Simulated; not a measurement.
Single-point calculation of AlAs

- system: AlAs (2 atoms in the cell)
- method: DFT, PBE, plane waves, norm-conserving potentials, no spin polarisation

The structure was made by swapping elements on the sites of another compound; it need not be a known phase. Figures and captions count atoms from 1; the log counts them from 0 in places.

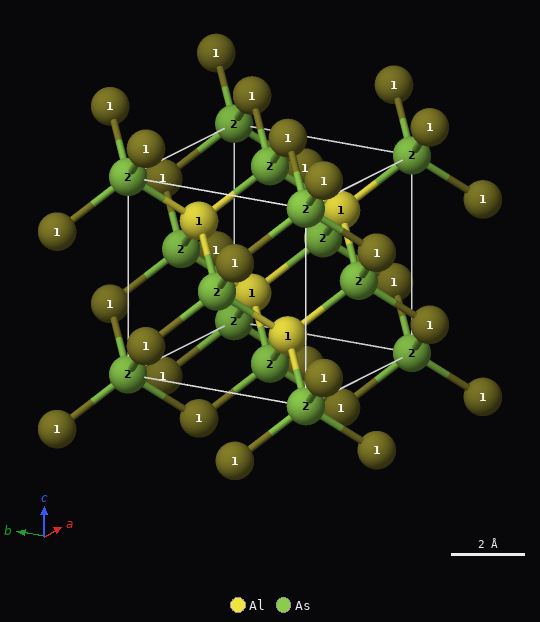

The structure (ball-and-stick view of the cell 4 times as large as that of the calculation, set on its symmetry axes, seen at an oblique angle; neighbours outside the cell are drawn fainter; atoms are numbered from 1 in the order of the input). Near neighbours in the crystal (not all of them lie inside the picture): Al has 4 As at 2.48 Å; As has 4 Al at 2.48 Å.

Input file:
```yaml
crystal:
  lattice:
    - [0.0, 2.8633020324, 2.8633020324]
    - [2.8633020324, 0.0, 2.8633020324]
    - [2.8633020324, 2.8633020324, 0.0]
  atoms:
    - { symbol: Al, position: [0.75, 0.75, 0.75] }
    - { symbol: As, position: [0.0, 0.0, 0.0] }
basis:
  ecutwfc: 420
kpoints:
  mp_grid: { grid: [8, 8, 8] }
hamiltonian:
  xc: pbe
  pseudopotentials: { kind: nc }
scf:
  occupations: { method: gaussian, width: 0.02 }
output:
  forces: true
  eigenvalues: true
  stress: true
```

Machine: 1 thread of Arm Neoverse V2, 24 GiB of memory available, shared host.

Launched with:
```bash
dft run input.yaml --threads 1 --pin off --max-ram 2560MiB --backend cpu --events-out ev --progress --plain --runs-dir out
```

What the program printed:
```
Warning: basis.ecutwfc = 420 eV is below the records' recommended 1142.878222 eV, and the density's cutoff is lower with it unless basis.ecutrho_ratio is high enough to keep the records' density cutoff: compare with a run at a higher cutoff
Engine: dft, aarch64-unknown-linux-gnu
Pseudopotentials: kind: nc
Pseudopotential: Al, nc, valence charge 3, recommended cutoff 544.227725 eV (normal), Al.nc.paw
Pseudopotential: As, nc, valence charge 15, recommended cutoff 1142.878222 eV (normal), As.nc.paw
Functional definition: PBE
  parameter kappa = 0.804
  parameter beta = 0.06672455060314922
  exchange = pbe_x(kappa = kappa, mu = beta*pi^2/3)
  correlation = pbe_c(beta = beta)
Crystal: 2 atoms, lattice volume = 46.950 Å³
Basis set: ecut = 420 eV, 941 PW (Γ), exchange–correlation on 60×60×60 points (8 copies of the dense FFT grid, shifted against one another)
Bands: 13, of which v1, the nominal top of the filled ones, is band 9 counted from 1 (8 counted from 0)
Symmetry: 24 space group operations
Space group: F-43m (ITA 216), of the structure as read, at distance tolerance 3.6e-5 Å
k-points: 29 of 512 (time reversal used)
Non-local potential: Al, projectors of the file, l = 0: 2, l = 1: 2, l = 2: 2
Non-local potential: As, projectors of the file, l = 0: 2, l = 1: 2, l = 2: 2
Initial density: superposition of atomic densities (chi_scale 0.1, normalization cell, long waves kept (reshape's long-wave potential 0.00 eV rms))
Initial wavefunctions: pseudopotential atomic-orbital guess
Functional: x = pbe(κ = 0.804, μ = 0.2195149727645171), c = pbe(β = 0.06672455060314922)
SCF iter   1: F=—  HF=-2905.131338 eV  |F-HF|=—  |Δ(HF+E_count)|=         —  Δρ=6.81e-1  dr2=5.41e1  ethr=3.10e-3  ⟨swp⟩=5.0  Hψ=2574  notcnv=0
preconditioner: auto → none  [insulator: Δε(μ)=1.787 eV  Ē_g=18.809 eV  σ=0.020 eV  W_gap=1.00  n_scr=14 (ndim 8)  ℏωp=23.0 eV  f_vac=0.010  D(μ)=0.00/eV (n_scr^D=0)  ε∞_Penn≈2.5]
SCF iter   2: F=—  HF=-2878.392781 eV  |F-HF|=—  |Δ(HF+E_count)|=    2.67e1  Δρ=3.03e-1  dr2=8.54e0  ethr=3.10e-3  ⟨swp⟩=3.8  Hψ=1389  notcnv=0
SCF iter   3: F=—  HF=-2874.314140 eV  |F-HF|=—  |Δ(HF+E_count)|=    4.08e0  Δρ=4.99e-2  dr2=7.88e-1  ethr=3.10e-3  ⟨swp⟩=3.4  Hψ=894  notcnv=0
SCF iter   4: F=—  HF=-2874.060771 eV  |F-HF|=—  |Δ(HF+E_count)|=   2.53e-1  Δρ=1.71e-2  dr2=1.80e-2  ethr=3.10e-3  ⟨swp⟩=2.9  Hψ=887  notcnv=0
SCF iter   5: F=—  HF=-2874.063843 eV  |F-HF|=—  |Δ(HF+E_count)|=   3.07e-3  Δρ=2.11e-3  dr2=4.89e-4  ethr=1.00e-4  ⟨swp⟩=2.0  Hψ=510  notcnv=0
SCF iter   6: F=—  HF=-2874.063735 eV  |F-HF|=—  |Δ(HF+E_count)|=   1.08e-4  Δρ=9.48e-5  dr2=1.40e-6  ethr=2.72e-6  ⟨swp⟩=2.8  Hψ=638  notcnv=0
SCF iter   7: F=—  HF=-2874.063311 eV  |F-HF|=—  |Δ(HF+E_count)|=   4.25e-4  Δρ=9.85e-6  dr2=5.47e-8  ethr=5.56e-10  ⟨swp⟩=7.3  Hψ=2354  notcnv=0
SCF iter   8: F=-2874.063311 eV  HF=-2874.063311 eV  |F-HF|=2.98e-10  |Δ(HF+E_count)|=   8.80e-9  Δρ=1.67e-6  dr2=6.84e-10  ethr=3.04e-10  ⟨swp⟩=2.2  Hψ=1248  notcnv=0
SCF 1 converged in 8 iterations: F = -2874.063311 eV  dr2 = 6.84e-10
```

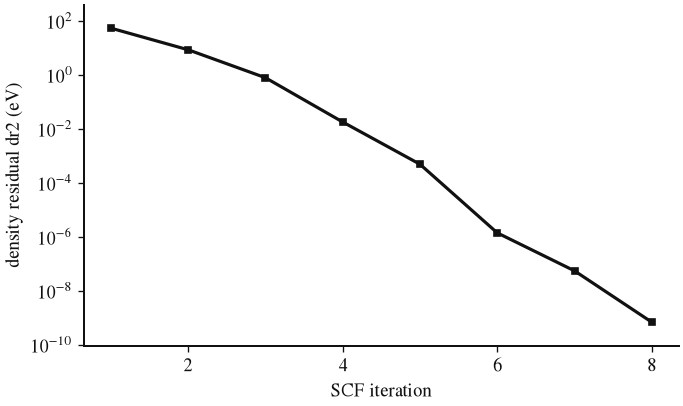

Convergence of the self-consistent field: density residual dr2 against the SCF iteration. The residual falls at every step.

```
SCF converged after 8 iterations
Free energy (F): -2874.063311 eV
Harris-Foulkes:  -2874.063311 eV  (|F-HF|=2.98e-10)
Internal energy: -2874.063311 eV  (E = F + TS)
E sigma→0 (E₀):  -2874.063311 eV
Fermi energy:    6.347415 eV
--- Per-component energies (eV) ---
  E_band       = -245.805352
  E_kinetic    = 1649.107055
  E_local      = -2535.798900  (includes V_loc(G=0)·N_el)
  E_nonlocal   = -694.350640
  E_hartree    = 879.460297
  E_xc         = -732.879734
  E_vxc        = -423.684637  (∫ρ·V_xc dr)
  E_ewald      = -1439.601388
  E_smearing   = -0.000000  (= −TS)
  E_closure    = -0.000000  (closes the sum)
  Σ components = -2874.063311   (vs F -2874.063311, Δ=0.00e0)
--- Forces (eV/Å), atoms counted from 1 ---
  atom   1  Al     0.00000000    -0.00000000     0.00000000
  atom   2  As    -0.00000000     0.00000000     0.00000000
  max |Σ_I F_I| component: 9.25e-17 eV/Å
--- Stress (GPa, compression-positive) ---
       -8.472446      -0.000000      -0.000000
        0.000000      -8.472446       0.000000
       -0.000000       0.000000      -8.472446
  P = ⅓ Tr σ = -8.4724 GPa (-84.724 kbar)
--- Band table (eV; the first three rows and the last of 29) ---
  k-point 0: bands = ["-27.4452", "-27.4452", "-26.3903", "-26.3903", "-26.3903", "-6.3081", "5.9003", "5.9003", "5.9003", "6.7941", "11.0373", "11.0373", "11.0373"]
  k-point 1: bands = ["-25.8678", "-25.8678", "-25.6195", "-25.6195", "-25.2538", "-6.1864", "4.3857", "5.7728", "5.7728", "7.9454", "11.1259", "11.2781", "11.2781"]
  k-point 2: bands = ["-26.1413", "-25.7407", "-25.7407", "-25.3710", "-25.3710", "-5.8593", "2.6399", "5.5050", "5.5050", "8.3153", "11.5934", "11.5934", "12.1326"]
  k-point 28: bands = ["-27.0565", "-26.3851", "-26.1219", "-25.6337", "-25.6325", "-4.8895", "1.2854", "3.1393", "3.4999", "10.6258", "11.6722", "11.6986", "13.0555"]
```

Results in brief:

- outcome: converged
- space group (tolerance 0.01 Å): F-43m (216)
- electrons treated: 18
- free energy: −2874.0633 eV
- Fermi energy: 6.347 eV
- gap on the k-point mesh: 0.89 eV
- pressure: −8.47 GPa
- largest force (length of the vector): under 0.001 eV/Å
- wall time: 1.8 s
- peak memory: 0.23 GiB

Notes:

Settings chosen away from the usual ones: hamiltonian.pseudopotentials set to {"kind": "nc"}. These settings are looser than, or depart from, a standard set-up, so the numbers are not reference values for this system. Warnings of the run: the cutoff is below the recommended one.
